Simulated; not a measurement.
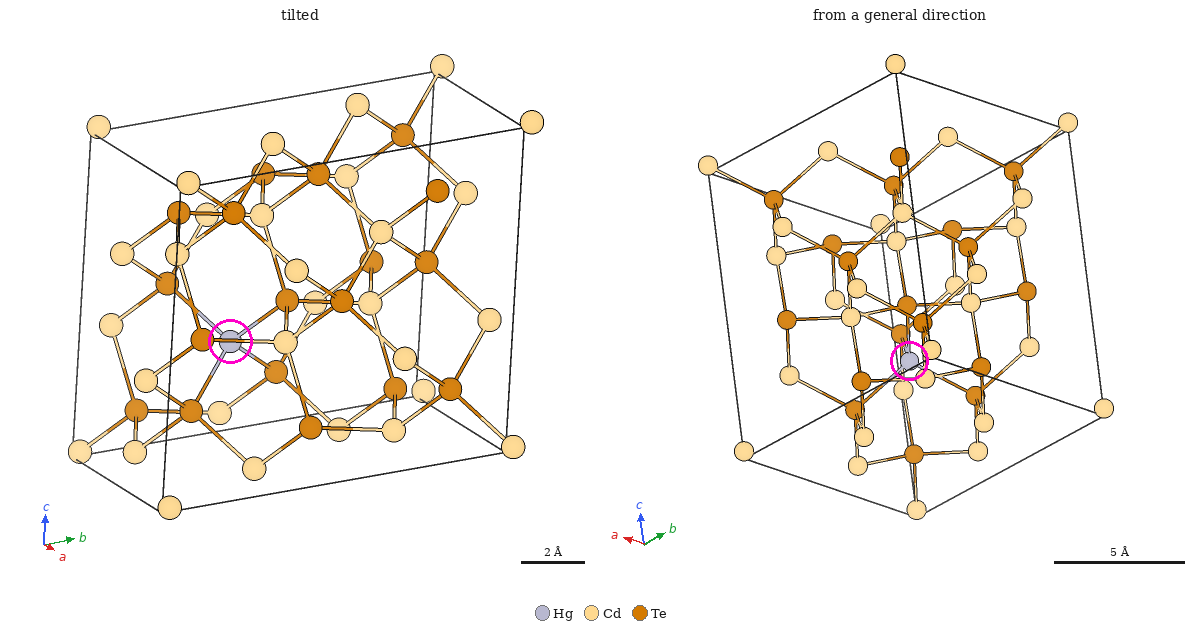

This ball-and-stick model is shown slightly off an axis and from a general direction. The parallelepiped is the supercell. The host is CdTe, in a cell of 36 sites, and the cell is neutral. A ring marks the defect's site.

**Where does the cell differ from the host, and how?**

Mercury on a cadmium site (a substitutional impurity). It is bonded to four Te in a tetrahedral arrangement at about 2.9 Å.

The atoms were relaxed in the host's cell with DFT PBE, scalar-relativistic, plane waves, PAW.

The PBE relaxation behind this (36 atoms in its input) took 3 min (wall time) on 4 threads of Intel Xeon 6975P-C (Granite Rapids), with a peak memory of 7.9 GiB. The machine was shared, so the time is rough. The program was a development build.
